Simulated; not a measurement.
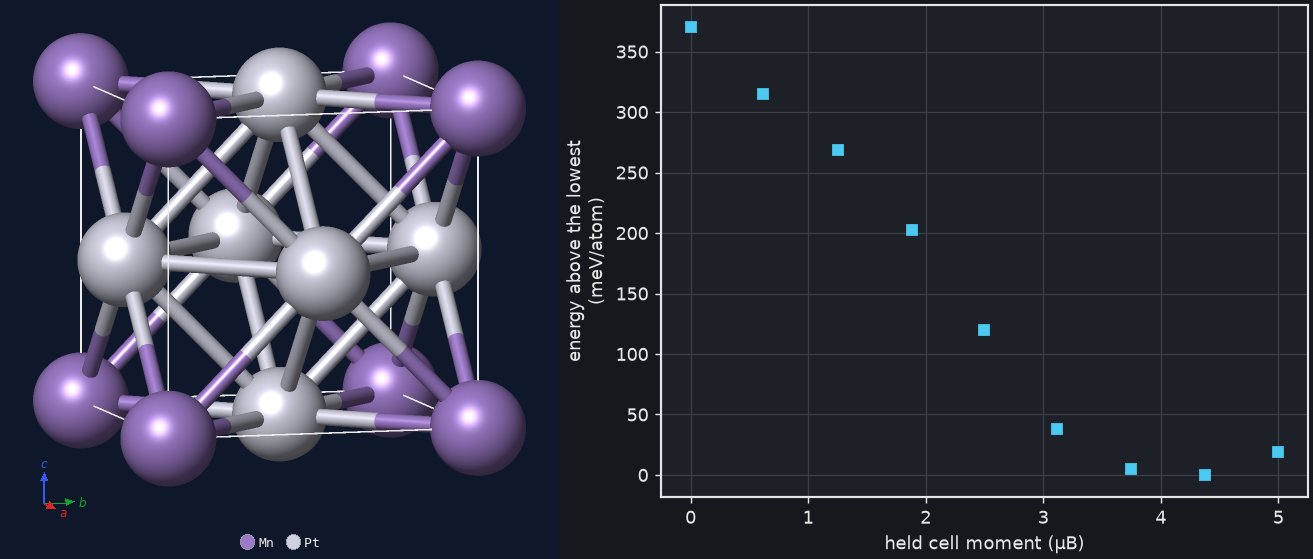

The figure shows the energy above the lowest against held cell moment for MnPt₃, space group Pm-3m (No. 221). The conventional cell is drawn beside the plot.

Starting cell:
```
Mn Pt
1.0
     3.89700    0.00000    0.00000
     0.00000    3.89700    0.00000
     0.00000    0.00000    3.89700
Mn Pt
1 3
Cartesian
  0.0000 0.0000 0.0000
  0.0000 1.9485 1.9485
  1.9485 0.0000 1.9485
  1.9485 1.9485 0.0000
```

How it was computed, with an electronic-structure code: fixed-spin-moment curve at fixed atoms: the total collinear moment of the cell is held, energies count from the lowest point of the curve, pressure is positive in compression; plane-wave DFT of a periodic cell. Level: PBE, collinear spin.

- cell charge: 0 e
- exact exchange fraction: 0
- potentials: PAW default
- wave cutoff: 420 eV
- k mesh: 12x12x12
- occupation rule: Gaussian
- occupation width: 0.1 eV

From this curve and the settings, what does the calculation give for the pressure and largest site moment at the same points?

The pressure goes from −5.1 GPa at held cell moment 0.00 μB to 6.5 GPa at 5.00 μB, not monotonically, and changes sign near 1.39 μB. The largest site moment rises from 0.000 μB at held cell moment 0.00 μB to 3.810 μB at 5.00 μB.

| held cell moment (μB) | pressure (GPa) | largest site moment (μB) |
| --- | --- | --- |
| 0.00 | −5.1 | 0.000 |
| 0.62 | −1.7 | 1.406 |
| 1.25 | −0.4 | 2.106 |
| 1.88 | 1.5 | 2.739 |
| 2.50 | 3.7 | 3.294 |
| 3.12 | 5.4 | 3.672 |
| 3.75 | 5.3 | 3.745 |
| 4.38 | 5.3 | 3.758 |
| 5.00 | 6.5 | 3.810 |

Caveats: one run started without moments.

Cost: 9 timed runs behind this (PBE single point; inputs of 4 atoms) needed 9.5 to 29 s of wall time each (median 21 s), on one thread of Intel Xeon Platinum 8581C (Emerald Rapids). Launch command: `dft run input.yaml --threads 1 --pin off --max-ram 2560MiB --backend cpu --events-out ev --progress --plain --runs-dir out`. The hosts were shared, so the times are rough. The program was a development build.
